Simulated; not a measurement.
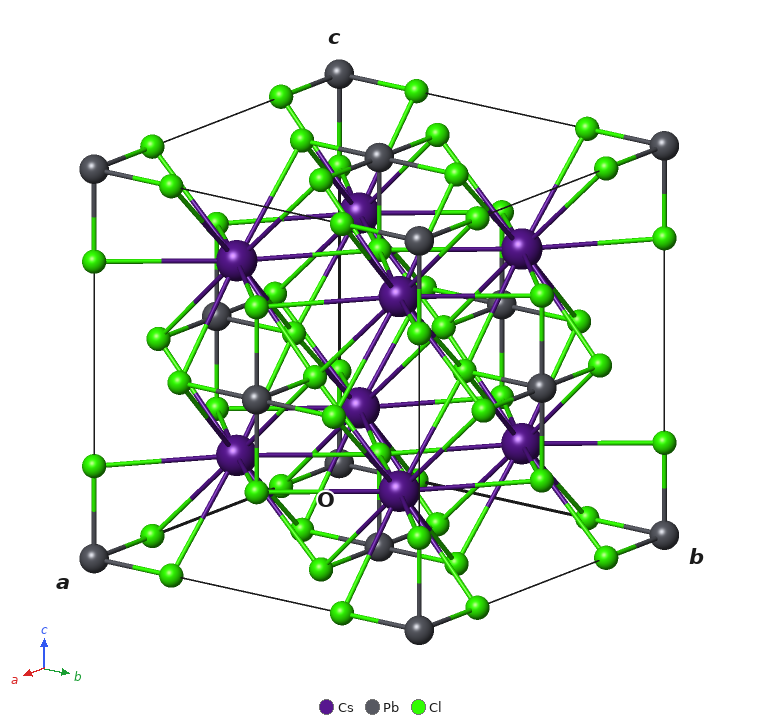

Crystal: Cs₂PbCl₆, the end point of a relaxation with DFT PBE, scalar-relativistic, plane waves, PAW. One unit cell is drawn above. Symmetry computed with spglib at a tolerance of 0.002 Å; standard conventional cell.

```cif
data_structure
_symmetry_space_group_name_H-M 'P 1'
_symmetry_Int_Tables_number 1
_cell_length_a 10.8482
_cell_length_b 10.8482
_cell_length_c 10.8482
_cell_angle_alpha 90.000
_cell_angle_beta 90.000
_cell_angle_gamma 90.000
_cell_volume 1276.66
loop_
_atom_site_label
_atom_site_type_symbol
_atom_site_fract_x
_atom_site_fract_y
_atom_site_fract_z
_atom_site_occupancy
Cs1 Cs 0.25000 0.25000 0.75000 1
Cs2 Cs 0.25000 0.75000 0.75000 1
Pb1 Pb 0.00000 0.00000 0.00000 1
Cl1 Cl 0.50000 0.26263 0.00000 1
Cl2 Cl 0.50000 0.00000 0.73737 1
Cl3 Cl 0.00000 0.00000 0.76263 1
Cl4 Cl 0.50000 0.73737 0.00000 1
Cl5 Cl 0.76263 0.00000 0.00000 1
Cl6 Cl 0.23737 0.00000 0.00000 1
Cs3 Cs 0.25000 0.75000 0.25000 1
Cs4 Cs 0.25000 0.25000 0.25000 1
Pb2 Pb 0.00000 0.50000 0.50000 1
Cl7 Cl 0.50000 0.76263 0.50000 1
Cl8 Cl 0.50000 0.50000 0.23737 1
Cl9 Cl 0.00000 0.50000 0.26263 1
Cl10 Cl 0.50000 0.23737 0.50000 1
Cl11 Cl 0.76263 0.50000 0.50000 1
Cl12 Cl 0.23737 0.50000 0.50000 1
Cs5 Cs 0.75000 0.25000 0.25000 1
Cs6 Cs 0.75000 0.75000 0.25000 1
Pb3 Pb 0.50000 0.00000 0.50000 1
Cl13 Cl 0.00000 0.26263 0.50000 1
Cl14 Cl 0.00000 0.00000 0.23737 1
Cl15 Cl 0.50000 0.00000 0.26263 1
Cl16 Cl 0.00000 0.73737 0.50000 1
Cl17 Cl 0.26263 0.00000 0.50000 1
Cl18 Cl 0.73737 0.00000 0.50000 1
Cs7 Cs 0.75000 0.75000 0.75000 1
Cs8 Cs 0.75000 0.25000 0.75000 1
Pb4 Pb 0.50000 0.50000 0.00000 1
Cl19 Cl 0.00000 0.76263 0.00000 1
Cl20 Cl 0.00000 0.50000 0.73737 1
Cl21 Cl 0.50000 0.50000 0.76263 1
Cl22 Cl 0.00000 0.23737 0.00000 1
Cl23 Cl 0.26263 0.50000 0.00000 1
Cl24 Cl 0.73737 0.50000 0.00000 1
```

> What is its point group?

m-3m (Oh), order 48, cubic system: three fourfold axes, four threefold axes, six twofold axes, nine mirror planes, an inversion centre.

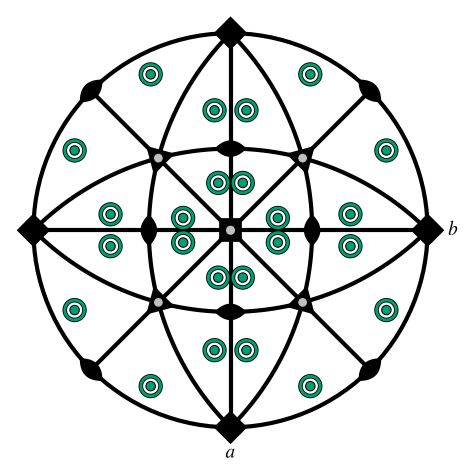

Stereographic projection: filled dots lie in the upper hemisphere, open rings in the lower; heavy lines are mirror planes (a heavy rim: a mirror in the plane of the page); lens, triangle, square and hexagon are 2-, 3-, 4- and 6-fold axes, a lens in an open square is −4, a triangle in an open hexagon −6; thin dashed diameters join the ends of axes that lie in the page; a small open circle marks inversion. The poles are one general form. The c axis points at the viewer.

> What does this class allow?

Class m-3m is centrosymmetric, so neither piezoelectric nor pyroelectric; it is not chiral. Its Laue class is m-3m.

Cost: the PBE cell relaxation behind this (9 atoms in its input) took 50 s of wall time on one thread of Arm Neoverse V1, with a peak memory of 0.62 GiB. Command: `dft run input.yaml --threads 1 --pin off --max-ram 2048MiB --backend cpu --events-out ev --progress --plain --runs-dir out`. The host was shared, and the program was a development build.
